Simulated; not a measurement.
# Mo (Fm-3m): a series of runs

The runs below take Mo through single point, equation of state, with BLYP.

All numbers are computed with an electronic-structure code; they aren't measurements. Logs are shortened: lines on timing, memory, paths and dates and some standing lists are left out, and cuts for length are marked.

## (1) Starting point

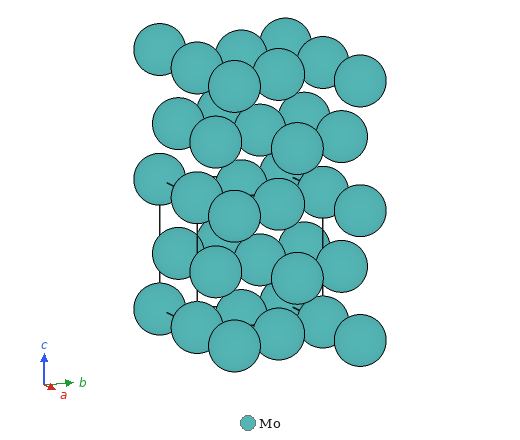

The structure, seen slightly off an axis (molybdenum teal).

This isn't the form of Mo at room conditions, which is bcc.

## (2) Single point, BLYP, spin-orbit coupling, no magnetisation, 15.38 Å³/atom (volume scaled by 0.94)

input.yaml reads:

```yaml
crystal:
  lattice:
    - [0.0, 1.9738660091, 1.9738660091]
    - [1.9738660091, 0.0, 1.9738660091]
    - [1.9738660091, 1.9738660091, 0.0]
  atoms:
    - { symbol: Mo, position: [0.0, 0.0, 0.0] }
kpoints:
  mp_grid: { grid: [8, 8, 8] }
scf:
  occupations: { method: fermi_dirac, width: 0.05 }
hamiltonian:
  xc: blyp
  pseudopotentials: { kind: all_electron, lapw: { basis_error: 0.001 } }
magnetization:
  noncollinear: true
  spin_orbit: true
output:
  forces: true
  stress: true
  eigenvalues: true
```

Potentials or basis: all-electron LAPW, relativistic spinors.

On the command line:

```bash
$ dft run input.yaml --threads 1 --pin off --max-ram 2560MiB --backend cpu --events-out ev --progress --plain --runs-dir out
```

Standard output:

```text
Warning: RAYON_NUM_THREADS=1 ignored (pool sized by the plan → 1); use --threads N
LAPW: plane waves up to 7.972 Å⁻¹, error target 1.0e-3 eV per atom; Dirac's equation on spinors; Mo in spheres of 1.396 Å, 30 of its electrons in bands (how accurate: hamiltonian.pseudopotentials.lapw.basis_error, Limitations)
Engine: dft, x86_64-unknown-linux-gnu
Pseudopotentials: kind: all_electron
Pseudopotential: Mo, LAPW, valence charge 30, lapw/all_electron/dirac/gaussian/Mo, Dirac's equation, gaussian nucleus
Functional definition: BLYP
  parameter beta = 0.0042
  parameter a = 0.04918
  parameter b = 0.132
  parameter c = 0.2533
  parameter d = 0.349
  exchange = b88_x(beta = beta)
  correlation = lyp_c(a = a, b = b, c = c, d = d)
non-collinear run that drives no moment, with spin-orbit: no starting moment large enough to seed its density (crystal.atoms[].spin), no starting occupations that ask for one, no magnetisation constraint and no magnetic field, so the semilocal B_xc is pinned to zero
Crystal: 1 atoms, lattice volume = 15.381 Å³
Basis set: ecut = 242.12786916028384 eV, 137 PW (Γ), exchange–correlation at level 2
Bands: 38, of which v1, the nominal top of the filled ones, is band 30 counted from 1 (29 counted from 0)
Symmetry: 48 space group operations + 48 with time reversal
Magnetic group: BNS 225.117 (UNI 1619), of the structure as read, at distance tolerance 2.5e-5 Å
k-points: 29 of 512
Non-local potential: Mo, projectors of the file, none
Initial density: superposition of atomic densities (chi_scale 0.1, normalization cell)
Initial wavefunctions: plane waves of lowest kinetic energy (no species holds an atomic orbital)
Functional: x = b88, c = lyp
iter 1 solved again at ethr=3.61e-4 eV; its pass at ethr=1.00e-1 eV (dr2=1.08e-1 eV) is discarded
SCF iter   1: F=—  HF=-110206.771050 eV  |F-HF|=—  |Δ(HF+E_count)|=         —  Δρ=3.72e-2  dr2=1.09e-1  dr2_m=0.00e0 (ungated)  ethr=3.61e-4  |M|=0.00e0 ∫|m|=0.00e0 μB  β_m=0.30  ⟨swp⟩=2.7  Hψ=6876  notcnv=0
preconditioner: auto → none  [metal: Δε(μ)=0.108 eV  Ē_g=8.404 eV  σ=0.050 eV  W_gap=0.48  n_scr=8 (ndim 8)  ℏωp=23.2 eV  f_vac=0.000  D(μ)=1.56/eV (n_scr^D=14)  sad-step TF]
SCF iter   2: F=—  HF=-110206.473473 eV  |F-HF|=—  |Δ(HF+E_count)|=   2.98e-1  Δρ=2.31e-2  dr2=4.52e-2  dr2_m=0.00e0 (ungated)  ethr=3.61e-4  |M|=0.00e0 ∫|m|=0.00e0 μB  β_m=0.43  ⟨swp⟩=2.1  Hψ=3426  notcnv=0
SCF iter   3: F=—  HF=-110206.403994 eV  |F-HF|=—  |Δ(HF+E_count)|=   6.95e-2  Δρ=8.07e-3  dr2=6.39e-3  dr2_m=0.00e0 (ungated)  ethr=1.51e-4  |M|=0.00e0 ∫|m|=0.00e0 μB  β_m=0.64  ⟨swp⟩=2.0  Hψ=3304  notcnv=0
iter 4 solved again at ethr=1.17e-7 eV; its pass at ethr=2.13e-5 eV (dr2=3.51e-5 eV) is discarded
SCF iter   4: F=—  HF=-110206.404616 eV  |F-HF|=—  |Δ(HF+E_count)|=   6.22e-4  Δρ=5.68e-4  dr2=3.56e-5  dr2_m=0.00e0 (ungated)  ethr=1.17e-7  |M|=0.00e0 ∫|m|=0.00e0 μB  β_m=0.68  ⟨swp⟩=2.7  Hψ=5596  notcnv=0
SCF iter   5: F=—  HF=-110206.404648 eV  |F-HF|=—  |Δ(HF+E_count)|=   3.22e-5  Δρ=1.03e-4  dr2=1.02e-6  dr2_m=0.00e0 (ungated)  ethr=1.17e-7  |M|=0.00e0 ∫|m|=0.00e0 μB  β_m=0.80  ⟨swp⟩=3.0  Hψ=3364  notcnv=0
SCF iter   6: F=-110206.404651 eV  HF=-110206.404651 eV  |F-HF|=1.53e-8  |Δ(HF+E_count)|=   2.72e-6  Δρ=7.06e-6  dr2=2.16e-9  dr2_m=0.00e0 (ungated)  ethr=3.42e-9  |M|=0.00e0 ∫|m|=0.00e0 μB  ⟨swp⟩=3.0  Hψ=3388  notcnv=0
SCF 1 converged in 6 iterations: F = -110206.404651 eV  dr2 = 2.16e-9
SCF converged after 6 iterations
Magnetization: |M| = 0.0000 μB,  M = (+0.0000, +0.0000, +0.0000) μB
Absolute magnetization: 0.0000 μB (∫|m|)
  site 0: m = (+0.0000, +0.0000, +0.0000) μB, |m| = 0.0000 μB  (R = 1.40 Å)
Free energy (F): -110206.404651 eV
Harris-Foulkes:  -110206.404651 eV  (|F-HF|=1.53e-8)
Internal energy: -110206.393813 eV  (E = F + TS)
E sigma→0 (E₀):  -110206.399232 eV
Entropy (-TS):   -0.010838 eV (-10.838 meV/atom)
Fermi energy:    23.977472 eV
--- Per-component energies (eV) ---
  E_band       = -4044.745730
  E_kinetic    = 114284.040570
  E_xc         = -3386.403164
  E_electrostatic = -221104.031218  (all electrons and nuclei)
  E_smearing   = -0.010838  (= −TS)
  E_closure    = 0.000000  (closes the sum)
  E_atoms      = -110197.356562  (free atoms, spherical and without spin; not in F)
  Σ components = -110206.404651   (vs F -110206.404651, Δ=0.00e0)
  Basis errors (estimates in eV, not in F): energy 2.0e-4 per atom: plane waves 1.7e-4 (8.4e-5 summed), levels above the bands 1.2e-109, relativity 6.8e-8, radial functions 3.3e-5, core shells 8.3e-8; eigenvalues (radial functions only) 3.1e-6; not estimated: angular momenta, meshes, grids; target (lapw.basis_error) 1.0e-3; muffin-tin radii Mo 1.396 Å
--- Forces (eV/Å), atoms counted from 1 ---
  atom   1  Mo     0.00000000    -0.00000000     0.00000000
  max |Σ_I F_I| component: 5.39e-28 eV/Å
--- Stress (GPa, compression-positive) ---
       20.013501       0.000000       0.000000
        0.000000      20.013501      -0.000000
        0.000000      -0.000000      20.013501
  P = ⅓ Tr σ = 20.0135 GPa (200.135 kbar)
--- Band table (eV; the first three rows and the last of 29) ---
  k-point 0: bands = ["-363.0531", "-363.0531", "-345.4992", "-345.4992", "-345.4992", "-345.4992", "-194.9857", "-194.9857", "-194.9857", "-194.9857", "-191.6647", "-191.6647", "-191.6647", "-191.6647", "-191.6557", "-191.6557", "-36.6913", "-36.6913", "-11.7369", "-11.7369", "-9.1289", "-9.1289", "-9.1289", "-9.1289", "17.3321", "17.3321", "23.1468", "23.1468", "23.1468", "23.1468", "23.2854", "23.2854", "26.0207", "26.0207", "26.0207", "26.0207", "37.1987", "37.1987"]
  k-point 1: bands = ["-363.0531", "-363.0531", "-345.4992", "-345.4992", "-345.4992", "-345.4992", "-194.9857", "-194.9857", "-194.9857", "-194.9857", "-191.6647", "-191.6647", "-191.6647", "-191.6647", "-191.6557", "-191.6557", "-36.6532", "-36.6532", "-11.8237", "-11.8237", "-9.2995", "-9.2995", "-9.1593", "-9.1593", "17.9666", "17.9666", "22.8118", "22.8118", "23.3953", "23.3953", "23.5256", "23.5256", "25.8122", "25.8122", "25.8544", "25.8544", "38.3520", "38.3520"]
  k-point 2: bands = ["-363.0531", "-363.0531", "-345.4992", "-345.4992", "-345.4992", "-345.4992", "-194.9857", "-194.9857", "-194.9857", "-194.9857", "-191.6647", "-191.6647", "-191.6647", "-191.6647", "-191.6557", "-191.6557", "-36.5602", "-36.5602", "-12.0557", "-12.0557", "-9.6680", "-9.6680", "-9.2317", "-9.2317", "19.1884", "19.1884", "22.6908", "22.6908", "23.5239", "23.5239", "23.7055", "23.7055", "26.0745", "26.0745", "26.1883", "26.1883", "37.8488", "37.8488"]
  k-point 28: bands = ["-363.0531", "-363.0531", "-345.4992", "-345.4992", "-345.4992", "-345.4992", "-194.9857", "-194.9857", "-194.9857", "-194.9857", "-191.6647", "-191.6647", "-191.6647", "-191.6647", "-191.6557", "-191.6557", "-36.3383", "-36.3383", "-12.4807", "-12.4807", "-10.1551", "-10.1551", "-9.8495", "-9.8495", "20.4510", "20.4510", "22.1230", "22.1230", "22.1708", "22.1708", "25.3330", "25.3330", "28.8220", "28.8220", "35.1851", "35.1851", "35.5490", "35.5490"]
```

It took 15 s on 1 thread of Intel Xeon Platinum 8375C at 2.90GHz (Ice Lake), shared host; peak memory 0.39 GiB.

Results:

```yaml
Free_energy: -110206.4047 eV
Pressure: 20.0 GPa
Band_gap_on_the_k_mesh: none (metal or under the smearing width)
```

Caveat: the k mesh is thin for a metal, which can move the energy by tens of meV per atom.

## (3) Single point, BLYP, spin-orbit coupling, no magnetisation, 15.71 Å³/atom (volume scaled by 0.96)

input.yaml, as its differences from that of step 2:

```diff
@@ -2,5 +2,5 @@
   lattice:
-    - [0.0, 1.9738660091, 1.9738660091]
-    - [1.9738660091, 0.0, 1.9738660091]
-    - [1.9738660091, 1.9738660091, 0.0]
+    - [0.0, 1.9877669319, 1.9877669319]
+    - [1.9877669319, 0.0, 1.9877669319]
+    - [1.9877669319, 1.9877669319, 0.0]
   atoms:
```

Potentials or basis: all-electron LAPW, relativistic spinors.

On the command line:

```bash
$ dft run input.yaml --threads 1 --pin off --max-ram 2560MiB --backend cpu --events-out ev --progress --plain --runs-dir out
```

It took 15 s on 1 thread of Intel Xeon Platinum 8375C at 2.90GHz (Ice Lake), shared host; peak memory 0.38 GiB.

Results (log left out):

| Property | Result |
| --- | --- |
| Free energy | -110206.4394 eV |
| Pressure | 14.1 GPa |
| Band gap on the k mesh | none (metal or under the smearing width) |

Caveat: the k mesh is thin for a metal, which can move the energy by tens of meV per atom.

## (4) Single point, BLYP, spin-orbit coupling, no magnetisation, 16.04 Å³/atom (volume scaled by 0.98)

input.yaml, as its differences from that of step 3:

```diff
@@ -2,5 +2,5 @@
   lattice:
-    - [0.0, 1.9877669319, 1.9877669319]
-    - [1.9877669319, 0.0, 1.9877669319]
-    - [1.9877669319, 1.9877669319, 0.0]
+    - [0.0, 2.0014761026, 2.0014761026]
+    - [2.0014761026, 0.0, 2.0014761026]
+    - [2.0014761026, 2.0014761026, 0.0]
   atoms:
```

On the command line:

```bash
$ dft run input.yaml --threads 1 --pin off --max-ram 2560MiB --backend cpu --events-out ev --progress --plain --runs-dir out
```

It took 15 s on 1 thread of Intel Xeon Platinum 8375C at 2.90GHz (Ice Lake), shared host; peak memory 0.39 GiB.

It converged, with:

| Property | Result |
| --- | --- |
| Free energy | -110206.4626 eV |
| Pressure | 8.8 GPa |
| Band gap on the k mesh | none (metal or under the smearing width) |

Caveat: the k mesh is thin for a metal, which can move the energy by tens of meV per atom.

## (5) Single point, BLYP, spin-orbit coupling, no magnetisation, 16.36 Å³/atom

input.yaml, as its differences from that of step 4:

```diff
@@ -2,5 +2,5 @@
   lattice:
-    - [0.0, 2.0014761026, 2.0014761026]
-    - [2.0014761026, 0.0, 2.0014761026]
-    - [2.0014761026, 2.0014761026, 0.0]
+    - [0.0, 2.015, 2.015]
+    - [2.015, 0.0, 2.015]
+    - [2.015, 2.015, 0.0]
   atoms:
```

On the command line:

```bash
$ dft run input.yaml --threads 1 --pin off --max-ram 2560MiB --backend cpu --events-out ev --progress --plain --runs-dir out
```

It took 13 s on 1 thread of Intel Xeon Platinum 8375C at 2.90GHz (Ice Lake), shared host; peak memory 0.38 GiB.

The run converged. Its results:

```
Free energy            : -110206.4756 eV
Pressure               : 4.0 GPa
Band gap on the k mesh : none (metal or under the smearing width)
```

Caveat: the k mesh is thin for a metal, which can move the energy by tens of meV per atom.

## (6) Single point, BLYP, spin-orbit coupling, no magnetisation, 16.69 Å³/atom (volume scaled by 1.02)

input.yaml, as its differences from that of step 5:

```diff
@@ -2,5 +2,5 @@
   lattice:
-    - [0.0, 2.015, 2.015]
-    - [2.015, 0.0, 2.015]
-    - [2.015, 2.015, 0.0]
+    - [0.0, 2.0283447598, 2.0283447598]
+    - [2.0283447598, 0.0, 2.0283447598]
+    - [2.0283447598, 2.0283447598, 0.0]
   atoms:
```

Potentials or basis: all-electron LAPW, relativistic spinors.

On the command line:

```bash
$ dft run input.yaml --threads 1 --pin off --max-ram 2560MiB --backend cpu --events-out ev --progress --plain --runs-dir out
```

Wall time 13 s (1 thread of Intel Xeon Platinum 8375C at 2.90GHz (Ice Lake), shared host); peak memory 0.38 GiB.

The run converged. Its results:

```yaml
Free_energy: -110206.4793 eV
Pressure: -0.3 GPa
Band_gap_on_the_k_mesh: none (metal or under the smearing width)
```

Caveat: the k mesh is thin for a metal, which can move the energy by tens of meV per atom.

## (7) Single point, BLYP, spin-orbit coupling, no magnetisation, 17.02 Å³/atom (volume scaled by 1.04)

input.yaml, as its differences from that of step 6:

```diff
@@ -2,5 +2,5 @@
   lattice:
-    - [0.0, 2.0283447598, 2.0283447598]
-    - [2.0283447598, 0.0, 2.0283447598]
-    - [2.0283447598, 2.0283447598, 0.0]
+    - [0.0, 2.0415161987, 2.0415161987]
+    - [2.0415161987, 0.0, 2.0415161987]
+    - [2.0415161987, 2.0415161987, 0.0]
   atoms:
```

On the command line:

```bash
$ dft run input.yaml --threads 1 --pin off --max-ram 2560MiB --backend cpu --events-out ev --progress --plain --runs-dir out
```

It took 13 s on 1 thread of Intel Xeon Platinum 8375C at 2.90GHz (Ice Lake), shared host; peak memory 0.38 GiB.

Results (log left out):

* Free energy: -110206.4747 eV
* Pressure: -4.2 GPa
* Band gap on the k mesh: none (metal or under the smearing width)

Caveat: the k mesh is thin for a metal, which can move the energy by tens of meV per atom.

## (8) Single point, BLYP, spin-orbit coupling, no magnetisation, 17.34 Å³/atom (volume scaled by 1.06)

input.yaml, as its differences from that of step 7:

```diff
@@ -2,5 +2,5 @@
   lattice:
-    - [0.0, 2.0415161987, 2.0415161987]
-    - [2.0415161987, 0.0, 2.0415161987]
-    - [2.0415161987, 2.0415161987, 0.0]
+    - [0.0, 2.0545198372, 2.0545198372]
+    - [2.0545198372, 0.0, 2.0545198372]
+    - [2.0545198372, 2.0545198372, 0.0]
   atoms:
```

On the command line:

```bash
$ dft run input.yaml --threads 1 --pin off --max-ram 2560MiB --backend cpu --events-out ev --progress --plain --runs-dir out
```

Run time: 13 s. Hardware: 1 thread of Intel Xeon Platinum 8375C at 2.90GHz (Ice Lake), shared host; peak memory 0.39 GiB.

The run converged. Its results:

- Free energy: -110206.4626 eV
- Pressure: -7.7 GPa
- Band gap on the k mesh: none (metal or under the smearing width)

Caveat: the k mesh is thin for a metal, which can move the energy by tens of meV per atom.

## (9) Equation of state, BLYP, spin-orbit coupling, no magnetisation

Potentials or basis: all-electron LAPW, relativistic spinors.

No new run: the results of the series are fitted here.

Results:

```yaml
Equilibrium_volume: 16.67 Å³/atom
Bulk_modulus: 209 GPa
Pressure_derivative_of_the_bulk_modulus: 4.3
```

Energy against volume, from the lowest point:
```
volume (Å³/atom)  energy (meV/atom)
          15.381              74.67
          15.708              39.96
          16.035              16.72
          16.363               3.74
          16.690               0.00
          17.017               4.60
          17.344              16.76
```

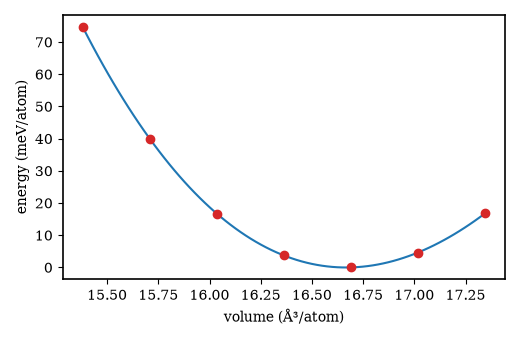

The points and the Birch-Murnaghan fit.

BLYP gives volumes clearly too large for solids. Zero-point motion and thermal expansion aren't in these numbers.
